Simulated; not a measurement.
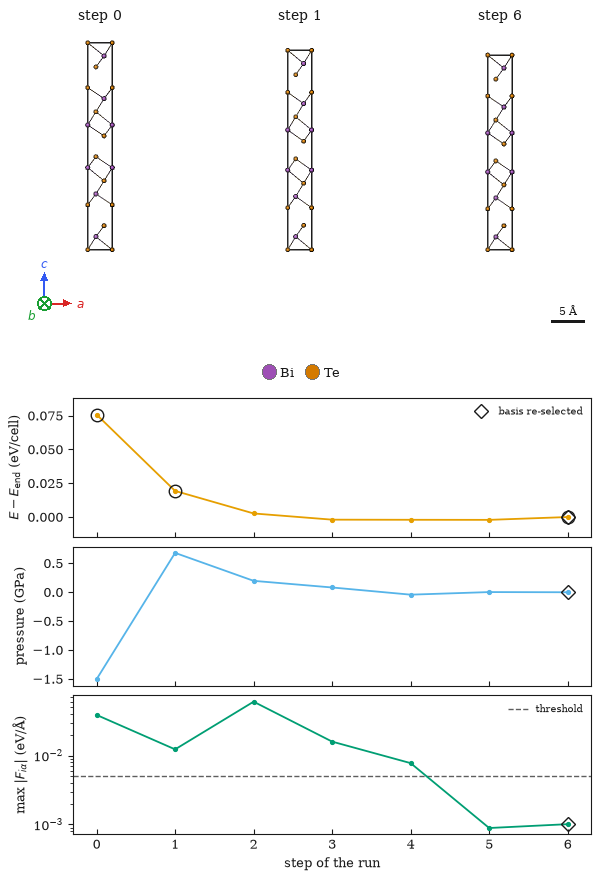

Frames of a relaxation of solid Bi₂Te₃ (set up in R-3m), marked on the history of the run. The picture is a ball-and-stick view of the conventional cell (3 times the calculation's cell), seen along the b axis. Lengths and directions refer to the drawn axes.

Method: DFT PBEsol, scalar-relativistic, plane waves, PAW. (plane-wave cutoff 420 eV; k-point mesh 12 × 12 × 12; occupations gaussian; smearing width 0.02 eV; no spin polarisation; cell and atoms relaxed; force threshold 0.005 eV/Å; at most 80 steps)

Question: Describe the path.

Answer: The energy falls by 75.8 meV per cell of the calculation in 5 accepted moves (6 points after the start). Largest force component: 0.039 eV/Å at the start, 0.001 eV/Å at the end. The pressure goes from −1.50 to 0.00 GPa. At 1 point the geometry stayed and the basis and grid were re-selected for the new cell (energy shift of 2.1 meV per cell of the calculation at most each time). The largest moves relative to the cell, 0.21 Å, are those of Te atoms. By element the largest moves are Te 0.21 Å, Bi 0.09 Å. Cell: a = b 4.418 → 4.380 Å (−0.9 %), c 32.257 → 30.335 Å (−6.0 %). Volume −7.6 %. Near-neighbour distances that change, for instance: Bi–Te 3.271 → 3.234 Å, Bi–Te 3.071 → 3.060 Å. The space group stays R-3m (No. 166). Energy changes below include the shifts from bases selected anew. From step 0 to 1: Te atoms move most (0.19 Å), volume −8.5 %, energy −56.5 meV per cell of the calculation. From step 1 to 6: Te atoms move most (0.02 Å), volume +1.1 %, energy −19.3 meV per cell of the calculation.

Time and hardware: a run of the PBEsol cell relaxation behind this (5 atoms in its input) took 12 min (wall time) on one thread of Intel Xeon Platinum 8259CL (Skylake/Cascade Lake), with a peak memory of 1.3 GiB. Launch command: `dft run input.yaml --threads 1 --pin off --max-ram 2560MiB --backend cpu --events-out ev --progress --plain --runs-dir out`. The host was shared, and the program was a development build.
